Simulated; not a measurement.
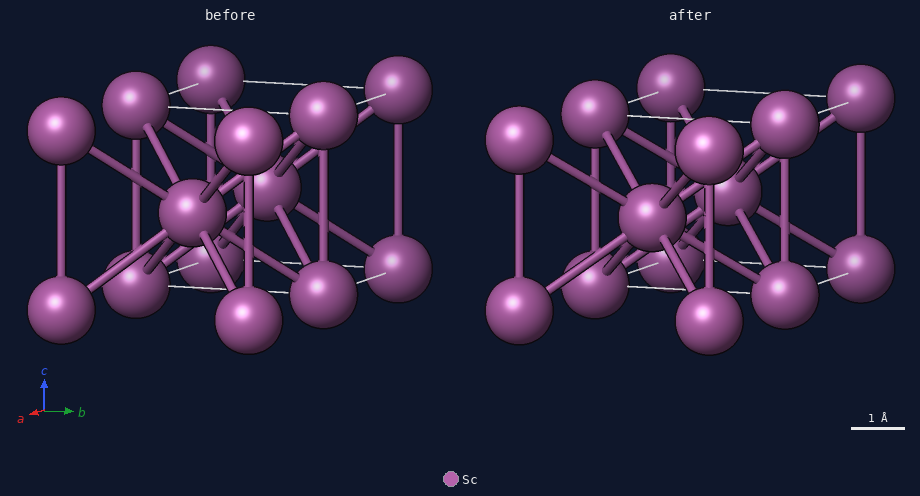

Left: a symmetric starting cell of Sc. Right: the same structure after one change, at the same scale. A ball-and-stick model of the conventional cell (2 times the calculation's cell), repeated 2 × 1 × 1 with one cell outlined, seen slightly off an axis. Lengths and directions refer to the drawn axes.

These are results of DFT PBE, scalar-relativistic, plane waves, PAW, not measurements. Settings: plane-wave cutoff 420 eV; k-point mesh 16 × 16 × 16; occupations gaussian; smearing width 0.1 eV; no spin polarisation.

Which change leads from the left to the right?

Answer. The cell is strained by −4.7 % along c and +1.3 % across it (volume −2.2 %), the atoms keeping their fractional coordinates. No relaxation follows. The starting cell wasn't computed here and needn't be at equilibrium, so the pressure needn't be due to the change alone.

What does the change do?

Answer. The pressure is 0.4 GPa (not all of it need come from the change, since the unchanged cell can be under pressure at this level too). The principal stresses (compression positive) are 2.6 GPa along c and −0.7 GPa across it. All forces vanish by symmetry. Some distances before and after: Sc–Sc 3.435 → 3.274 Å, Sc–Sc 3.210 → 3.197 Å. The space group stays I4/mmm (No. 139).

Cost: the PBE single point behind this took 4.8 s on one thread (processor not recorded). Command: `dft run input.yaml --threads 1 --pin off --max-ram 1331MiB --backend cpu --events-out ev --progress --plain --runs-dir out`. The program was a development build.
